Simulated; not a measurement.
## Electronic structure of MnO in real space

The calculation's input:

```
crystal:
  lattice:
    - [3.154605, 0.0, 0.0]
    - [0.0, 4.397059, 0.0]
    - [0.0, 0.0, 6.193187]
  atoms:
    - { symbol: Mn, position: [0.0, 0.5, 0.635856] }
    - { symbol: Mn, position: [0.5, 0.0, 0.364144] }
    - { symbol: Mn, position: [0.0, 0.5, 0.135861] }
    - { symbol: Mn, position: [0.5, 0.0, 0.864139] }
    - { symbol: O, position: [0.5, 0.5, 0.881854] }
    - { symbol: O, position: [0.0, 0.0, 0.618072] }
    - { symbol: O, position: [0.5, 0.5, 0.381928] }
    - { symbol: O, position: [0.0, 0.0, 0.118146] }
kpoints:
  mp_grid:
    grid: [7, 5, 4]
    shift: [0.0, 0.0, 0.0]
hamiltonian:
  xc: pbesol
magnetization:
  spin_polarized: true
  per_species:
    Mn: 4.0
scf:
  occupations:
    method: fermi_dirac
    width: 0.05
output:
  write_density: true
  write_potential: true
  volumetric_format: [xsf, npy]
```

Command:

```sh
python mno_analyse.py
```

Space group Pmmn; a structure from a database of computed crystals, not necessarily the ambient phase; the SCF solution may not be the lowest one; the program warned that another magnetic order may lie lower; spin-polarised.

All numbers below come from an electronic-structure code, DFT PBEsol, plane waves, PAW.

In a PAW calculation such maps are meaningful between the atoms, not at the nuclei.

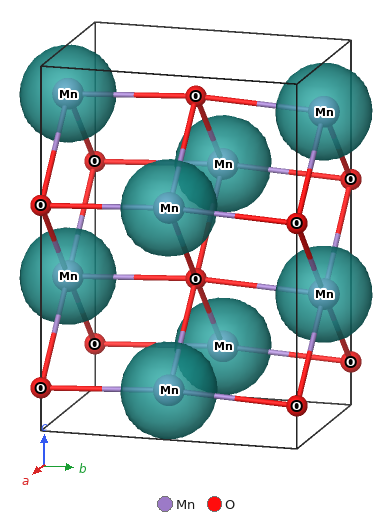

Figure 1. Isosurface of the spin density (up minus down) at +0.4 e/Å³ (teal), seen slightly off an axis. Sticks mark near contacts.

### Which atoms carry the moments, and with what signs?

The spin density sits on Mn: +3.9 μB (×4) in one cell of 8 atoms, with smaller moments on O (up to +0.21 μB): parallel moments (a ferromagnetic arrangement) in this solution. The cell of the calculation (8 atoms) carries 18.6 μB of net spin moment.

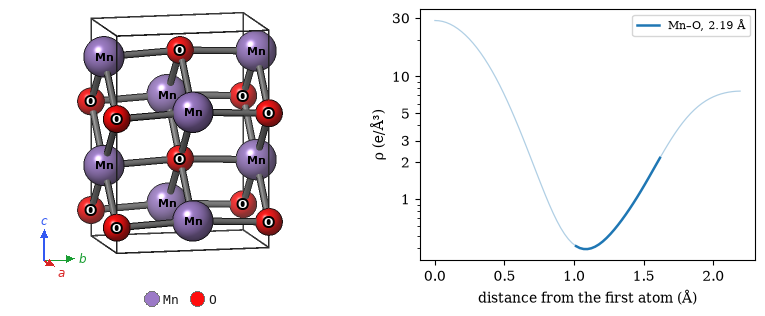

Figure 2. Valence electron density along straight lines between neighbouring atoms. Thin, pale parts lie inside the atomic spheres. The structure is drawn too.

### What can be read from the curves?

Mn–O (2.19 Å): ρ at the midpoint is about 0.39 e/Å³.

Run time: the run behind this (8 atoms in its input) took 20 s of wall time on one thread of Intel Xeon 6975P-C (Granite Rapids). The host was shared with other jobs. The program was a development build.
